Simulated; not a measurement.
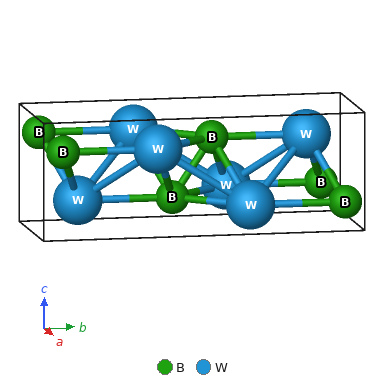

System: BW, space group Cmcm (No. 63). The picture shows the conventional cell.

Starting cell:
```
CELL_PARAMETERS angstrom
1.59029 -4.25780 0.00000
1.59029 4.25780 0.00000
0.00000 0.00000 3.10144
ATOMIC_POSITIONS crystal
B 0.06093 0.93907 0.75000
B 0.93907 0.06093 0.25000
W 0.35560 0.64440 0.75000
W 0.64440 0.35560 0.25000
```

Method: harmonic phonon frequencies at the zone centre with atoms at rest in the given cell, without the long-range term of polar modes, the three translations left out, imaginary frequencies are negative; plane waves with PAW datasets, Γ-centred k mesh. Level: PBE, no spin polarisation.

- wave cutoff: 420 eV
- k mesh: 16×16×16
- occupations: Fermi–Dirac
- smearing width: 0.15 eV
- pressure: 0 GPa
- phonon method: linear response

Predict the zone-centre optical phonon frequencies (the three acoustic modes are left out).

No frequency is imaginary, so the structure is stable to these displacements (zone-boundary modes weren't tested here). The highest mode lies at 650.7 cm⁻¹. The optical modes lie at 150.7, 160.9, 200.8, 465.3, 480.1, 550.4, 564.1, 570.1, 650.7 cm⁻¹.

```tsv
frequency (cm⁻¹)
150.7
160.9
200.8
465.3
480.1
550.4
564.1
570.1
650.7
```

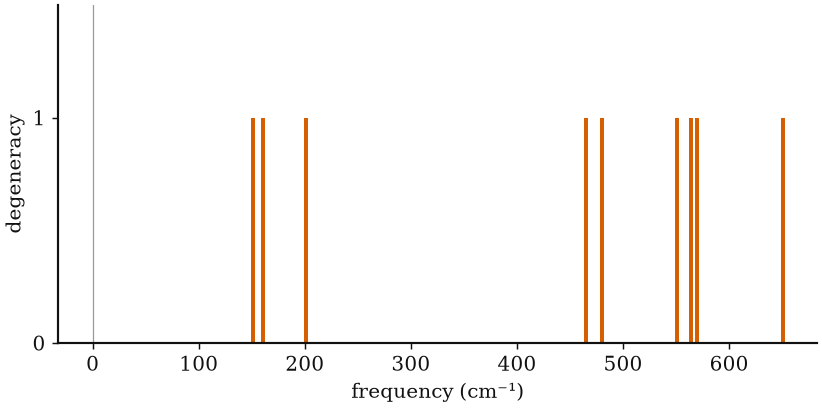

Note: metal sensitive to the k mesh.

The PBE phonon run behind this took 11 min of wall time on one thread of Intel Xeon Platinum 8259CL (Skylake/Cascade Lake), with a peak memory of 1.7 GiB. Command: `dft run input.yaml --threads 1 --pin off --max-ram 2560MiB --backend cpu --events-out ev --progress --plain --runs-dir out`. The host was shared, so the time is rough. The program was a development build.
